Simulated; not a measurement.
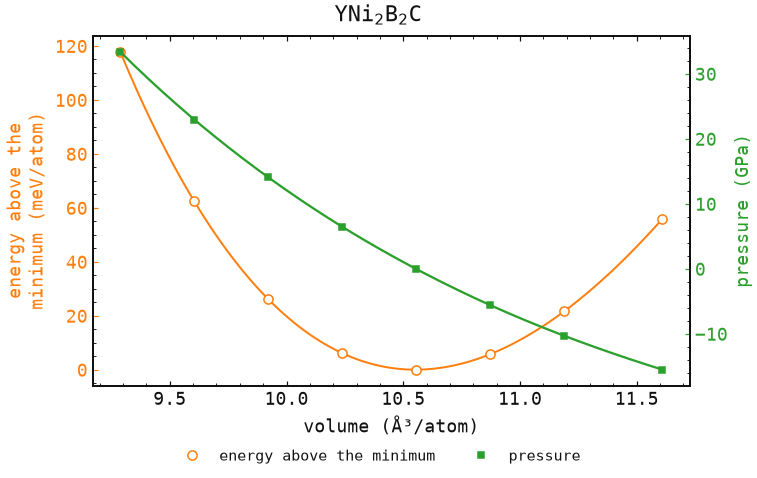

Figure. Energy above the minimum and pressure against volume for YNi₂B₂C, space group I4/mmm (No. 139).

A third-order Birch–Murnaghan fit gives V0 = 10.55 Å³/atom, B0 = 200 GPa and B′ = 4.2. The energy above the minimum is 117.7 meV/atom at volume 9.288 Å³/atom and 55.9 meV/atom at 11.610 Å³/atom; the lowest computed point is at volume 10.555 Å³/atom (0.0 meV/atom). The pressure falls from 33.37 GPa at volume 9.288 Å³/atom to −15.53 GPa at 11.610 Å³/atom, and changes sign near 10.55 Å³/atom. The solid is metallic at every point.

Computed with an electronic-structure code: third-order Birch-Murnaghan fit to density functional energies at scaled volumes of the given relaxed cell, shape and atoms relaxed at each volume (as far as symmetry leaves them free); energies count from the fitted minimum; plane waves with PAW datasets, Γ-centred k mesh. Level: PBEsol, no spin polarisation.

```csv
setting,value
wave cutoff,420 eV
k mesh,14×14×14
occupations,Gaussian
smearing width,0.1 eV
```

The given structure:
```yaml
crystal:
  lattice:
    - [-1.75084, 1.75084, 5.16473]
    - [1.75084, -1.75084, 5.16473]
    - [1.75084, 1.75084, -5.16473]
  atoms:
    - { symbol: Y, position: [0.50000, 0.50000, 0.00000] }
    - { symbol: Ni, position: [0.75000, 0.25000, 0.50000] }
    - { symbol: Ni, position: [0.25000, 0.75000, 0.50000] }
    - { symbol: B, position: [0.14448, 0.14448, 0.00000] }
    - { symbol: B, position: [0.85552, 0.85552, 0.00000] }
    - { symbol: C, position: [0.00000, 0.00000, 0.00000] }
```

Keep in mind: no spin polarisation, a magnetic state may lie lower.

Wall time of the runs with 6 atoms in the input, where recorded: PBEsol fixed-volume relaxation (7 runs), 22 to 72 s each; PBEsol cell relaxation, 1.8 min. They ran on 2 threads of AMD EPYC 9R45 (Zen 5) or Arm Neoverse V2. Launch command: `dft run input.yaml --threads 2 --pin off --max-ram 5120MiB --backend cpu --events-out ev --progress --plain --runs-dir out`. This isn't a like-for-like benchmark. The hosts were shared, so the times are rough. The program was a development build.
